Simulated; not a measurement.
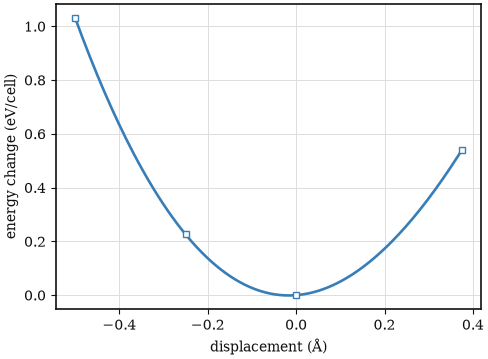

The figure shows the energy change against displacement for Ni₃Ge, space group Pm-3m (No. 221).

Structure:
```xyz
4
Lattice="3.5249 0.0000 0.0000 0.0000 3.5249 0.0000 0.0000 0.0000 3.5249" Properties=species:S:1:pos:R:3 pbc="T T T"
Ni    1.7625    0.0000    1.7625
Ni    0.0000    1.7625    1.7625
Ni    1.7625    1.7625    0.0000
Ge    0.0000    0.0000    0.0000
```

Calculation: all atoms of one element of a crystal moved along a line, all else fixed, by plane-wave density functional theory with PAW datasets, free energies less that of the undisturbed cell, pressure positive in compression; scalar-relativistic. Level: PBEsol, no spin polarisation.

```
       setting                              value
   wave cutoff                             420 eV
        k mesh                           14×14×14
   occupations                           Gaussian
smearing width                            0.15 eV
       k shift             (0, 0, 0) (mesh steps)
         start                            relaxed
 moved element                                 Ge
     direction  (0, 0, 1) (Cartesian unit vector)
```

From this curve and the settings, what does the calculation give for the force along the direction (sum over moved atoms) and pressure at the same points?

The force along the direction (sum over moved atoms) falls from 4.73 eV/Å at displacement −0.500 Å to −3.17 eV/Å at 0.375 Å, and changes sign near 0.00 Å. The pressure goes from 15.0 GPa at displacement −0.500 Å to 8.3 GPa at 0.375 Å, not monotonically, with a low of 0.0 GPa at 0.000 Å.

```json
{"displacement (Å)": "-0.500", "force along the direction (sum over moved atoms) (eV/Å)": "4.73", "pressure (GPa)": "15.0"}
{"displacement (Å)": "-0.250", "force along the direction (sum over moved atoms) (eV/Å)": "1.90", "pressure (GPa)": "3.7"}
{"displacement (Å)": "0.000", "force along the direction (sum over moved atoms) (eV/Å)": "0.00", "pressure (GPa)": "0.0"}
{"displacement (Å)": "0.375", "force along the direction (sum over moved atoms) (eV/Å)": "-3.17", "pressure (GPa)": "8.3"}
```

Note: no spin polarisation, a magnetic state may lie lower.

Run times: 4 of the runs behind this (PBEsol single point; inputs of 4 atoms) took 12 to 69 s of wall time each, on one thread of virtual AMD Turin (Zen 5). Launch command: `dft run input.yaml --threads 1 --pin off --max-ram 2560MiB --backend cpu --events-out ev --progress --plain --runs-dir out`. The hosts were shared with other jobs. The program was a development build.
